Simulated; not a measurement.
System: Al₂O₃ (space group R-3c).

Computed with an electronic-structure code: plane-wave DFT, no spin polarisation; energies at scaled volumes of the given cell, shape and fractions fixed, counted from the fit's minimum, third-order Birch-Murnaghan fit. All runs: no spin polarisation.

- k mesh: 7×7×7
- occupations: Fermi–Dirac
- smearing width: 0.05 eV

Settings that differ: PBE: density cutoff 10200 eV, wave cutoff 1020 eV, potentials SSSP-precision-PAW; BPBE: density cutoff 1680 eV, wave cutoff 420 eV, potentials built-in PAW; revPBE + D4: density cutoff 1680 eV, wave cutoff 420 eV, potentials built-in PAW; rPW86-PBE: density cutoff 1680 eV, wave cutoff 420 eV, potentials built-in PAW; BLYP + D3(BJ): density cutoff 1680 eV, wave cutoff 420 eV, potentials built-in PAW.

What does the calculation give for the energy against volume, with one curve for each functional? The cases: PBE; BPBE; revPBE + D4; rPW86-PBE; BLYP + D3(BJ).

The fitted equilibrium volumes, smallest first, are revPBE + D4 8.528, BLYP + D3(BJ) 8.555, BPBE 8.762, PBE 8.778, rPW86-PBE 8.911 Å³/atom. The fitted bulk moduli, smallest first, are rPW86-PBE 223.7, BPBE 230.8, PBE 232.9, revPBE + D4 242.0, BLYP + D3(BJ) 242.0 GPa.

PBE:
```
volume (Å³/atom)  energy (meV/atom)
          7.9917              59.98
          8.1617              35.56
          8.3318              18.01
          8.5018               6.67
          8.6718               0.95
          8.8419               0.34
          9.0119               4.34
```

BPBE:
```
volume (Å³/atom)  energy (meV/atom)
          7.9917              56.81
          8.1617              33.32
          8.3318              16.51
          8.5018               5.85
          8.6718               0.68
          8.8419               0.51
          9.0119               4.91
```

revPBE + D4:
```
volume (Å³/atom)  energy (meV/atom)
          7.9917              28.35
          8.1617              12.77
          8.3318               3.51
          8.5018               0.07
          8.6718               1.80
          8.8419               8.23
          9.0119              18.94
```

rPW86-PBE:
```
volume (Å³/atom)  energy (meV/atom)
          7.9917              79.40
          8.1617              50.96
          8.3318              29.41
          8.5018              14.22
          8.6718               4.71
          8.8419               0.38
          9.0119               0.78
```

BLYP + D3(BJ):
```
volume (Å³/atom)  energy (meV/atom)
          7.9917              31.38
          8.1617              14.78
          8.3318               4.58
          8.5018               0.26
          8.6718               1.18
          8.8419               6.87
          9.0119              16.89
```

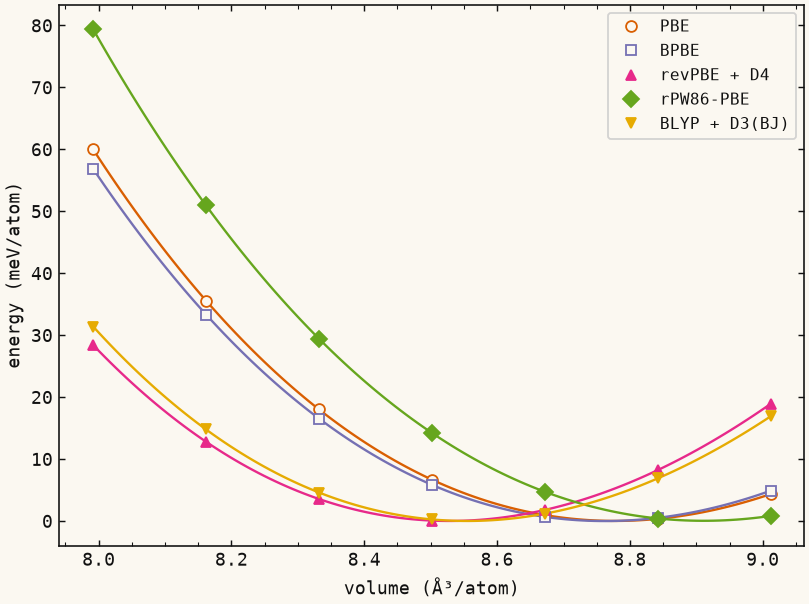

Caveats: the functional was run on potentials made for another functional (BPBE, revPBE + D4, rPW86-PBE, BLYP + D3(BJ)); the atomic fractions, and in a volume scan the shape, are frozen while scaling, which makes layered, chain and framework solids too stiff.

Time and hardware: 40 timed runs behind this (inputs of 10 atoms) took 1.8 to 56 s of wall time each (median 3.1 s), on 2 threads of Intel Xeon 6975P-C (Granite Rapids) or Intel Xeon Platinum 8375C (Ice Lake). Among them: BPBE single point (7 runs), 1.9 to 2.3 s each; rPW86-PBE single point (7 runs), 2.8 to 3.4 s each; PBE single point (7 runs), 7.2 to 9.5 s each; BLYP+D3(BJ) equation of state, 14 s; rPW86-PBE equation of state, 21 s; PBE equation of state, 56 s. The times give a sense of scale, and aren't a controlled comparison. The hosts were shared, and the program was a development build.
